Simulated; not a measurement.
**Run report: CoSi$_{2}$, geometry relaxation (part 2 of 2)**

CoSi$_{2}$ (slab, 12 atoms in the cell); DFT PBEsol, scalar-relativistic, plane waves, PAW, no spin polarisation; cutoff 420 eV, 8×6×1 k-mesh, Gaussian smearing of 0.1 eV. The structure derives from an entry of the Crystallography Open Database. The input holds or restrains some coordinates. It belongs to a series of runs on one base structure; here: clean slab, lower half held.

Geometry of the input (Å; fractional positions):
```
3.7565  0.0000  0.0000
0.0000  5.3125  0.0000
0.0000  0.0000  22.6348
Co 0.5000  0.5000  0.3755
Si 0.0000  0.7500  0.3755
Si 0.0000  0.2500  0.3755
Co 0.0000  0.0000  0.4585
Si 0.5000  0.2500  0.4585
Si 0.5000  0.7500  0.4585
Co 0.5000  0.5000  0.5415
Si 0.0000  0.7500  0.5415
Si 0.0000  0.2500  0.5415
Co 0.0000  0.0000  0.6245
Si 0.5000  0.2500  0.6245
Si 0.5000  0.7500  0.6245
```

```
WARN: The input density's exchange-correlation potential varies sharply where the density is thin. Do not read a vacuum level from v_tot or v_xc, or from such a field of the output density. On a cell that repeats whose density bears no net charge and no dipole along the vacuum's axis use v_es (v_loc + v_h of the components); under efield.dipole_correction with no amplitude use v_es + v_field, which holds any external_charges[].barrier, or the levels of the report's work_function block, which leave it out; under a non-zero efield.amplitude the vacuum is tilted and has no level; on a cell that repeats and bears such a dipole with no correction it is tilted too, and efield.dipole_correction with no amplitude gives each side of its ramp a level where efield: is served; in a cell that repeats whose density bears a net charge (total_charge, or a fill off its count) it is curved and has none; of a slab under crystal.periodic whose density bears no net charge use v_es, which has a level on each side, short of where the two are joined; of another it falls or rises all the way out and has none; of a slab beside external_charges read slab_vacuum_level instead, which it has where they leave it neutral. The grid or the basis barely resolves most such structure, and the values can differ between equally converged runs; as a rule a tighter scf.convergence.dr2_threshold does not remove it. Where the density itself ripples (under the LDA too) a higher basis.ecutwfc lessens it. The files hold the spikes' plane waves up to the density's cutoff. Files: v_tot and the like, and their columns of v_z.tsv (output.write_potential); v_xc and the like, and their columns of v_comp_z.tsv (output.write_potential_components); where files of the output density stand in their place, no point of their own thin density is over the threshold below, and this is of outcome.potential() and, of a run that writes arrays (npy), the arrays of these names. Measured: with its Gaussian average of σ = 0.25 Å subtracted twice, the exchange-correlation potential is over 0.1 eV at 3070 of the grid points where the equally averaged density (valence and model cores) is under 1e-3 e/Å³, and 0.216 eV at the most among them, at an averaged density of 3.7e-7 e/Å³. See output.write_potential in the manual, Limitations
SCF converged after 6 iterations
Free energy (F): -25345.900832 eV
Harris-Foulkes:  -25345.900832 eV  (|F-HF|=4.27e-7)
Internal energy: -25345.863386 eV  (E = F + TS)
E sigma→0 (E₀):  -25345.882109 eV
Entropy (-TS):   -0.037446 eV (-3.121 meV/atom)
Fermi energy:    1.069659 eV
Dipole field:    D = 0.000852 V/Å  (p = 0.002128 e·Å, saw-weighted, corrected)
Work function:   Φ+ = 5.0071 eV   Φ− = 5.0264 eV
Levels:          The Fermi level and band energies are counted from a zero that moves with the ramp; work functions are not
--- Per-component energies (eV) ---
  E_band       = -2294.234431
  E_kinetic    = 2177.668372
  E_local      = -94178.362151  (includes V_loc(G=0)·N_el)
  E_nonlocal   = 2023.469790
  E_hartree    = 45438.457875
  E_xc         = -1080.166722
  E_vxc        = -1208.385730  (∫ρ·V_xc dr)
  E_paw        = -9928.830960  (= ΣΔE_a)
  E_vpaw       = -1985.533951  (= ΣTr[D̂ρ^β])
  E_aug_tail   = 0.000313  (compensation charges beyond the density's cutoff)
  E_efield     = 0.000001  (sawtooth field / dipole correction)
  E_vefield    = 0.000146  (∫n·V_field dr)
  E_ewald      = 30200.893935
  E_core_change = 1.006162  (= ΣΔE_core)
  E_smearing   = -0.037446  (= −TS)
  E_closure    = 0.000000  (closes the sum)
  Σ components = -25345.900832   (vs F -25345.900832, Δ=0.00e0)
--- Forces (eV/Å), atoms counted from 1 ---
  atom   1  Co     0.00000000     0.00000000    -0.12009775
  atom   2  Si     0.00000000     0.03411899     0.33299422
  atom   3  Si     0.00000000    -0.03411899     0.33299422
  atom   4  Co     0.00000000     0.00000000     0.22453630
  atom   5  Si     0.00000000     0.06125798    -0.38320844
  atom   6  Si     0.00000000    -0.06125798    -0.38320844
  atom   7  Co     0.00000000     0.00000000     0.00059349
  atom   8  Si     0.00000000    -0.00181621    -0.00401648
  atom   9  Si     0.00000000     0.00181621    -0.00401648
  atom  10  Co     0.00000000     0.00000000     0.00652450
  atom  11  Si     0.00000000    -0.00686887    -0.00150840
  atom  12  Si     0.00000000     0.00686887    -0.00150840
  max |Σ_I F_I| component: 7.83e-5 eV/Å
--- Band table (eV; the first three rows and the last of 20) ---
  k-point 0: bands = ["-93.4682", "-93.4075", "-93.2405", "-93.1835", "-57.0031", "-56.9332", "-56.9136", "-56.8684", "-56.8542", "-56.8214", "-56.7609", "-56.7200", "-56.6928", "-56.6741", "-56.6180", "-56.5572", "-11.7268", "-10.2566", "-8.0173", "-7.6288", "-6.4293", "-6.0586", "-5.7212", "-4.5725", "-4.5274", "-3.3265", "-3.0286", "-2.8457", "-2.4076", "-2.1894", "-2.1143", "-1.9026", "-1.8444", "-1.4914", "-1.3527", "-1.1960", "-1.1789", "-1.1087", "-1.0066", "-0.7621", "-0.6078", "-0.4278", "-0.2360", "-0.0686", "0.0085", "0.0237", "0.0340", "0.2841", "0.7769", "1.4335", "2.4487", "2.6963", "3.1616", "3.7098", "3.8587", "4.2225", "4.3520", "4.7053", "4.7243", "4.9714", "5.2547", "5.3128"]
  k-point 1: bands = ["-93.4682", "-93.4075", "-93.2405", "-93.1835", "-57.0031", "-56.9332", "-56.9136", "-56.8684", "-56.8542", "-56.8214", "-56.7609", "-56.7200", "-56.6928", "-56.6741", "-56.6180", "-56.5572", "-11.5852", "-10.1226", "-8.4184", "-7.9372", "-7.0402", "-5.8686", "-5.1100", "-4.8522", "-3.8659", "-3.4049", "-3.0380", "-2.8629", "-2.5392", "-2.1609", "-2.1229", "-1.9616", "-1.8238", "-1.3595", "-1.1356", "-1.1109", "-1.0926", "-1.0821", "-0.8248", "-0.7884", "-0.4667", "-0.3815", "-0.2507", "-0.2288", "0.0386", "0.1364", "0.1546", "0.7597", "0.7785", "1.1449", "2.2739", "3.1255", "3.1945", "3.2064", "3.2891", "3.4725", "3.9378", "4.8206", "4.9249", "4.9549", "5.5333", "5.6517"]
  k-point 2: bands = ["-93.4682", "-93.4075", "-93.2405", "-93.1835", "-57.0031", "-56.9332", "-56.9136", "-56.8684", "-56.8542", "-56.8214", "-56.7609", "-56.7200", "-56.6928", "-56.6741", "-56.6180", "-56.5572", "-11.1634", "-9.7255", "-9.5320", "-8.2646", "-7.3486", "-6.0389", "-5.4491", "-4.1935", "-3.4140", "-2.9839", "-2.8936", "-2.7517", "-2.7122", "-2.2010", "-2.0833", "-2.0426", "-1.6335", "-1.3360", "-0.9990", "-0.9140", "-0.8877", "-0.8394", "-0.7116", "-0.6299", "-0.4411", "-0.4305", "-0.3045", "0.0472", "0.2208", "0.4419", "0.6361", "0.8319", "0.8612", "1.4471", "1.8001", "2.0295", "2.2437", "2.8375", "3.2256", "3.6690", "4.1030", "4.6917", "4.7881", "4.9281", "5.0719", "5.1665"]
  k-point 19: bands = ["-93.4682", "-93.4075", "-93.2405", "-93.1834", "-57.0029", "-56.9331", "-56.9134", "-56.8684", "-56.8557", "-56.8229", "-56.7624", "-56.7198", "-56.6943", "-56.6739", "-56.6179", "-56.5572", "-8.3900", "-8.3511", "-7.9249", "-7.8755", "-7.0447", "-7.0367", "-7.0210", "-6.9404", "-4.0112", "-3.9522", "-3.8378", "-3.7666", "-2.3617", "-2.3443", "-2.2582", "-2.1982", "-1.5167", "-1.4862", "-1.2970", "-1.2722", "-0.9716", "-0.8842", "-0.7344", "-0.7012", "-0.6638", "-0.6535", "-0.5064", "-0.4620", "-0.0873", "-0.0385", "0.3600", "0.3912", "0.4747", "0.6523", "0.9027", "0.9483", "2.6497", "2.6851", "3.1165", "3.1709", "4.3521", "4.3895", "4.7931", "4.8023", "4.8157", "4.9328"]
--- Relaxed structure (4 steps of the walk, 4 accepted, 0 SCFs on fresh bases) ---
  F+E_penalty+E_count = -25345.90083245 eV   max|allowed force component| = 6.869e-3 eV/Å
  atoms:
    - { symbol: Co, position: [0.5, 0.5, 0.37552851909999996] }
    - { symbol: Si, position: [0.0, 0.75, 0.37552851909999996] }
    - { symbol: Si, position: [0.0, 0.25, 0.37552851909999996] }
    - { symbol: Co, position: [0.0, 0.0, 0.4585095064] }
    - { symbol: Si, position: [0.5, 0.25, 0.4585095064] }
    - { symbol: Si, position: [0.5, 0.75, 0.4585095064] }
    - { symbol: Co, position: [0.5, 0.5, 0.5407831399205145] }
    - { symbol: Si, position: [4.806480312937125e-36, 0.7520074714407369, 0.5425426537593795] }
    - { symbol: Si, position: [4.806480312937125e-36, 0.24799252855926313, 0.5425426537593795] }
    - { symbol: Co, position: [0.0, 0.0, 0.625271096107271] }
    - { symbol: Si, position: [0.5, 0.24931892188863272, 0.6222896959419031] }
    - { symbol: Si, position: [0.5, 0.7506810781113672, 0.6222896959419031] }
```

Trajectory as extended XYZ (Å, eV, eV/Å), 4 frames, from step=1 to step=4:
```
12
Lattice="3.7565 0.0000 0.0000 0.0000 5.3125 0.0000 0.0000 0.0000 22.6348" Properties=species:S:1:pos:R:3:forces:R:3 step=1 energy=-25345.87470
Co    1.8783    2.6563    8.5000    0.0000   0.0000  -0.0743
Si    0.0000    3.9844    8.5000    0.0000   0.0349   0.3028
Si    0.0000    1.3281    8.5000    0.0000  -0.0349   0.3028
Co    0.0000    0.0000   10.3783    0.0000   0.0000   0.1221
Si    1.8783    1.3281   10.3783    0.0000   0.0902  -0.3240
Si    1.8783    3.9844   10.3783    0.0000  -0.0902  -0.3240
Co    1.8783    2.6563   12.2565    0.0000   0.0000  -0.1221
Si    0.0000    3.9844   12.2565    0.0000   0.0902   0.3241
Si    0.0000    1.3281   12.2565    0.0000  -0.0902   0.3241
Co    0.0000    0.0000   14.1348    0.0000   0.0000   0.0742
Si    1.8783    1.3281   14.1348    0.0000   0.0349  -0.3028
Si    1.8783    3.9844   14.1348    0.0000  -0.0349  -0.3028
12
Lattice="3.7565 0.0000 0.0000 0.0000 5.3125 0.0000 0.0000 0.0000 22.6348" Properties=species:S:1:pos:R:3:forces:R:3 step=2 energy=-25345.89389
Co    1.8783    2.6563    8.5000    0.0000   0.0000  -0.1009
Si    0.0000    3.9844    8.5000    0.0000   0.0325   0.3180
Si    0.0000    1.3281    8.5000    0.0000  -0.0325   0.3180
Co    0.0000    0.0000   10.3783    0.0000   0.0000   0.1661
Si    1.8783    1.3281   10.3783    0.0000   0.0674  -0.3646
Si    1.8783    3.9844   10.3783    0.0000  -0.0674  -0.3646
Co    1.8783    2.6563   12.2443    0.0000   0.0000  -0.0091
Si    0.0000    3.9886   12.2676    0.0000   0.0603   0.1713
Si    0.0000    1.3239   12.2676    0.0000  -0.0603   0.1713
Co    0.0000    0.0000   14.1435    0.0000   0.0000   0.0312
Si    1.8783    1.3267   14.1098    0.0000   0.0266  -0.1694
Si    1.8783    3.9858   14.1098    0.0000  -0.0266  -0.1694
12
Lattice="3.7565 0.0000 0.0000 0.0000 5.3125 0.0000 0.0000 0.0000 22.6348" Properties=species:S:1:pos:R:3:forces:R:3 step=3 energy=-25345.90072
Co    1.8783    2.6563    8.5000    0.0000   0.0000  -0.1247
Si    0.0000    3.9844    8.5000    0.0000   0.0328   0.3340
Si    0.0000    1.3281    8.5000    0.0000  -0.0328   0.3340
Co    0.0000    0.0000   10.3783    0.0000   0.0000   0.2259
Si    1.8783    1.3281   10.3783    0.0000   0.0548  -0.3948
Si    1.8783    3.9844   10.3783    0.0000  -0.0548  -0.3948
Co    1.8783    2.6563   12.2369    0.0000   0.0000   0.0436
Si    0.0000    3.9952   12.2811    0.0000  -0.0003  -0.0140
Si    0.0000    1.3173   12.2811    0.0000   0.0003  -0.0140
Co    0.0000    0.0000   14.1542    0.0000   0.0000  -0.0114
Si    1.8783    1.3251   14.0836    0.0000  -0.0033   0.0079
Si    1.8783    3.9874   14.0836    0.0000   0.0033   0.0079
12
Lattice="3.7565 0.0000 0.0000 0.0000 5.3125 0.0000 0.0000 0.0000 22.6348" Properties=species:S:1:pos:R:3:forces:R:3 step=4 energy=-25345.90083
Co    1.8783    2.6563    8.5000    0.0000   0.0000  -0.1201
Si    0.0000    3.9844    8.5000    0.0000   0.0341   0.3330
Si    0.0000    1.3281    8.5000    0.0000  -0.0341   0.3330
Co    0.0000    0.0000   10.3783    0.0000   0.0000   0.2245
Si    1.8783    1.3281   10.3783    0.0000   0.0613  -0.3832
Si    1.8783    3.9844   10.3783    0.0000  -0.0613  -0.3832
Co    1.8783    2.6563   12.2405    0.0000   0.0000   0.0006
Si    0.0000    3.9950   12.2803    0.0000  -0.0018  -0.0040
Si    0.0000    1.3175   12.2803    0.0000   0.0018  -0.0040
Co    0.0000    0.0000   14.1529    0.0000   0.0000   0.0065
Si    1.8783    1.3245   14.0854    0.0000  -0.0069  -0.0015
Si    1.8783    3.9880   14.0854    0.0000   0.0069  -0.0015
```

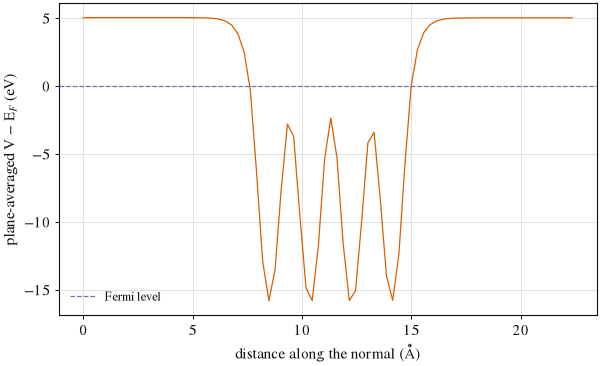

Figure 1. Plane average of the electrostatic potential energy of an electron across the cell, from the Fermi level. The vacuum level lies 5.01 eV above the Fermi level.

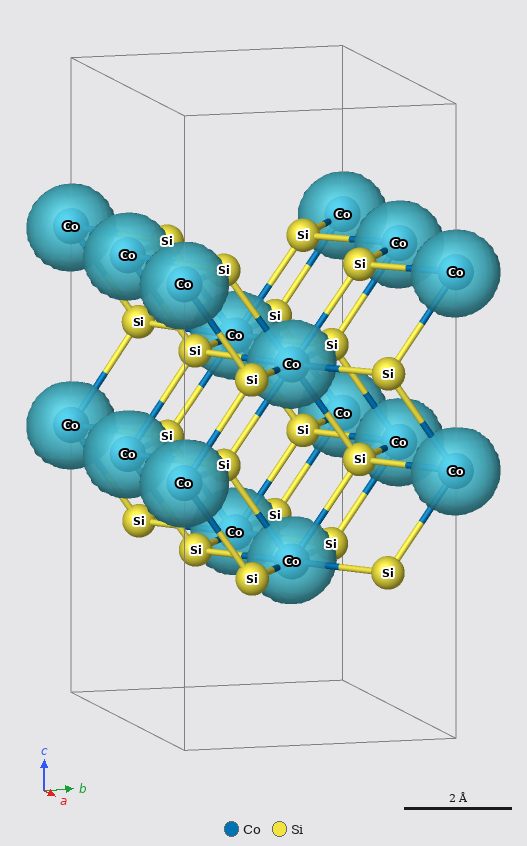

Figure 2. Isosurface of the valence charge density (pseudo) at 1 e/Å³ (cyan), seen slightly off an axis. Sticks mark near contacts. At this value the density breaks into separate islands; it holds about 55 % of the electrons treated as valence (semicore included). It is pinched off along the Co–Si (2.28 Å) contacts. On the grid the lowest density along these lines, outside the cores, is 0.49 e/Å³ (Co–Si, 2.28 Å). The fields are those of the smooth PAW valence density.

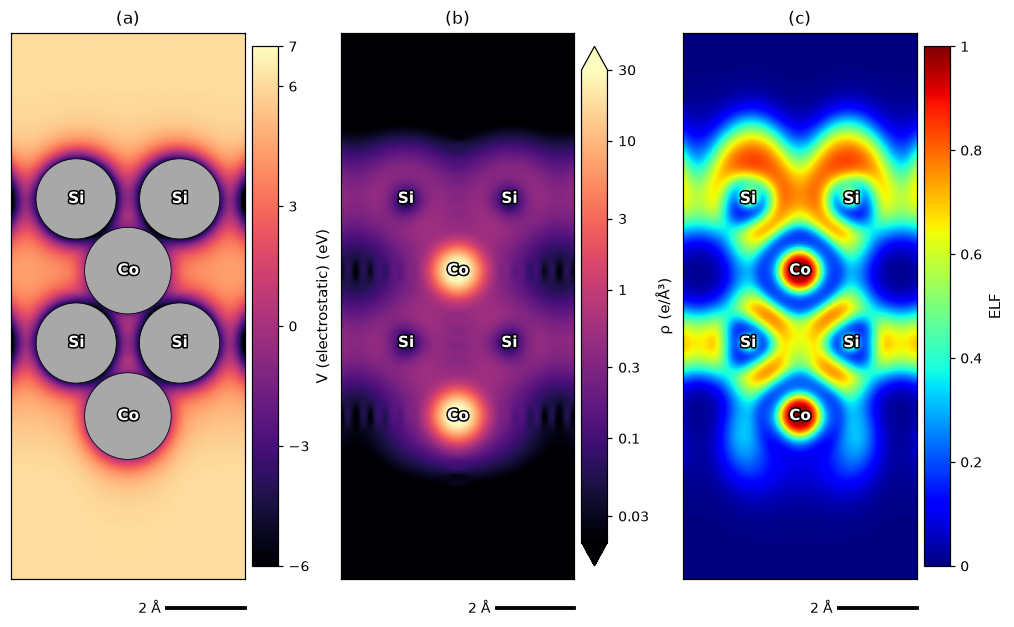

Figure 3. (a) electrostatic potential energy of an electron; (b) valence electron density; (c) electron localisation function on the (100) plane of the calculation cell, a cut from vacuum to vacuum. Grey discs, where drawn, cover atomic cores. The section cuts through Co and Si sites. Co–Si (2.28 Å): the density is about 0.52 e/Å³ at the midpoint; the ELF is about 0.50 at the midpoint. The density dies away to nearly zero in the vacuum. The strong features right at Co lie inside the PAW spheres (semicore, d or f shells) and say nothing about bonding.

Summary:

- outcome: converged under the restraints of the input
- electrons treated: 100
- free energy: −25345.9008 eV
- work function, top face: 5.01 eV
- work function, bottom face: 5.03 eV
- Fermi energy: 1.070 eV
- gap on the k-point mesh: none (metallic)
- final volume: 451.71 Å³
- work function (upper face): 5.01 eV
- largest force (length of the vector) at the end, held atoms and coordinates included: 0.388 eV/Å
- wall time: 2.7 min (CPU time 5.3 min)
- peak memory: 0.89 GiB

Notes:

The program warns: the exchange-correlation potential is rough where the density is thin. The run has no spin polarisation, so a magnetic state may lie lower.
